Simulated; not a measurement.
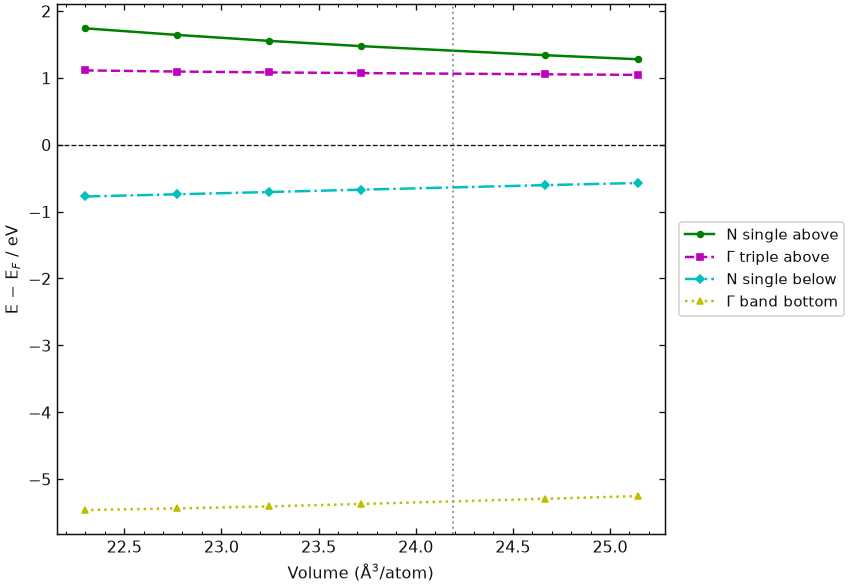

Levels at named k points against volume, from the Fermi level of each run. Each is named by its point, its degeneracy (spin aside) and its side of the Fermi level at the middle volume, where it is the nearest level on that side; the band bottom is the lowest valence level above the core-like shells. One run is left out (dotted line).

System: bcc Zr, space group Im-3m, 1 atom in the primitive cell. The cell is scaled at fixed shape and fractional positions; at the middle volume, cubic a = 3.620 Å. Method: PBE, built-in PAW, no spin polarisation, no spin-orbit coupling, 10×10×10 k mesh, 420 eV cutoff, Fermi-Dirac smearing of 0.05 eV.

| volume | N single above (eV) | Γ triple above (eV) | N single below (eV) | Γ band bottom (eV) |
| --- | --- | --- | --- | --- |
| 22.30 Å³/atom | 1.74 | 1.11 | −0.77 | −5.46 |
| 22.77 Å³/atom | 1.64 | 1.09 | −0.74 | −5.44 |
| 23.24 Å³/atom | 1.55 | 1.08 | −0.71 | −5.41 |
| 23.72 Å³/atom | 1.48 | 1.07 | −0.67 | −5.37 |
| 24.67 Å³/atom | 1.34 | 1.05 | −0.60 | −5.29 |
| 25.14 Å³/atom | 1.28 | 1.04 | −0.57 | −5.25 |

> Estimate the levels at 24.19 Å³/atom.

Fits against the logarithm of the volume give +1.40 eV for N single above, +1.06 eV for Γ triple above, −0.64 eV for N single below and −5.33 eV for Γ band bottom. The run gives +1.40, +1.06, −0.64 and −5.33 eV; the largest miss is under 0.01 eV.

> How does the occupied bandwidth scale with volume?

The Fermi level lies 5.46 eV above the band bottom at the smallest volume and 5.25 eV at the largest, a power law of about V^−0.33.

This isn't the form of Zr at room conditions, which is hcp. With so many states at the Fermi level a magnetic or distorted state may lie lower. The Fermi level is that of this mesh and smearing. The pressure runs from 2 to −7 GPa along the series.

Time and hardware: 7 timed runs behind this (PBE single point) took 0.9 to 1.6 s of wall time each (median 1.4 s), on one thread of Intel Xeon at 2.3 GHz. Launch command: `dft run input.yaml --threads 1 --pin off --max-ram 3584MiB --backend cpu --events-out ev --progress --plain --runs-dir out`. The hosts were shared with other jobs. The program was a development build.
